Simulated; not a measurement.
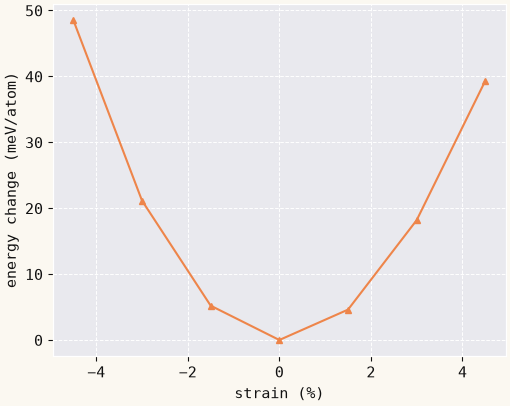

The picture above shows the energy change against strain.

Calculation: energy, stress and cell of a relaxed crystal along a series of strains, atoms and what the cell freedom names relaxed within the symmetry; stress is positive in compression; plane waves with PAW datasets, Γ-centred k mesh; energies extrapolated to zero smearing. Level: PBEsol, no spin polarisation.

For which of these solids was it computed?
A. Al, Fm-3m (No. 225), 16.2 Å³/atom, strain kind uniaxial c
B. TaN, P-6m2 (No. 187), 10.6 Å³/atom, strain kind shear ca
C. SnO₂, P4_2/mnm (No. 136), 12.2 Å³/atom, strain kind biaxial ab

C, SnO₂: energy change from 0.00 meV/atom to 48.54 meV/atom. The others give: TaN, energy change from 0.00 meV/atom to 67.65 meV/atom; Al, energy change from 0.00 meV/atom to 7.75 meV/atom.

For Al, limits of the calculation: given cell holds a small stress on this mesh; stress is not monotonic along the series.

For SnO₂, limits of the calculation: a crossing between the sampled k points may be missed.

Run times: 20 timed runs behind this (inputs of 2 to 6 atoms) took 5.1 s to 2.1 min of wall time each (median 25 s), on one thread of various Arm Neoverse and Intel Xeon processors. The hosts were shared with other jobs. The program was a development build.
